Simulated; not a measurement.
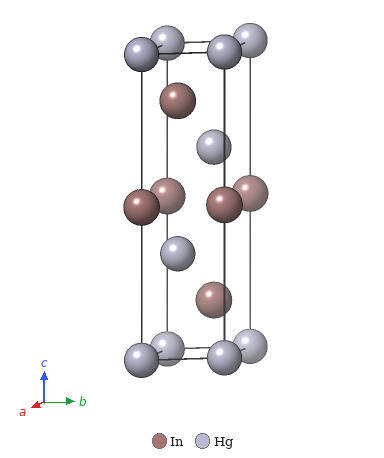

Spheres-only drawing of the structure, looking slightly off an axis. The box is the conventional unit cell; atoms on or close to its faces, edges and corners are drawn wherever they repeat.

Edges and angles: a = 3.592 Å, b = 3.592 Å, c = 13.072 Å, α = 90.00°, β = 90.00°, γ = 120.00°.

> Find the formula by counting the atoms in the cell.

InHg. The cell holds 3 In, 3 Hg, counting shared atoms by their share.

> State the lattice type.

Rhombohedral (trigonal R) lattice; the crystal system is trigonal.

> What space-group symmetry does the structure have?

R-3m (No. 166), with In on 3b and Hg on 3a.

It derives from a structure as deposited in the Crystallography Open Database. Earlier steps of the study may have refined or changed the cell and positions. The program was used for an electronic-structure calculation on it.

At this level of theory the cell isn't at rest (compressed, at 4 GPa), so its distances can differ from those at equilibrium, the more so the softer the solid.

Time and hardware: the PBE single point behind this (2 atoms in its input) needed 24 s (wall time) on one thread of Arm Neoverse V1. The command was `dft run input.yaml --threads 1 --pin off --max-ram 2560MiB --backend cpu --events-out ev --progress --plain --runs-dir out`. The host was shared, so the time is rough. The program was a development build.
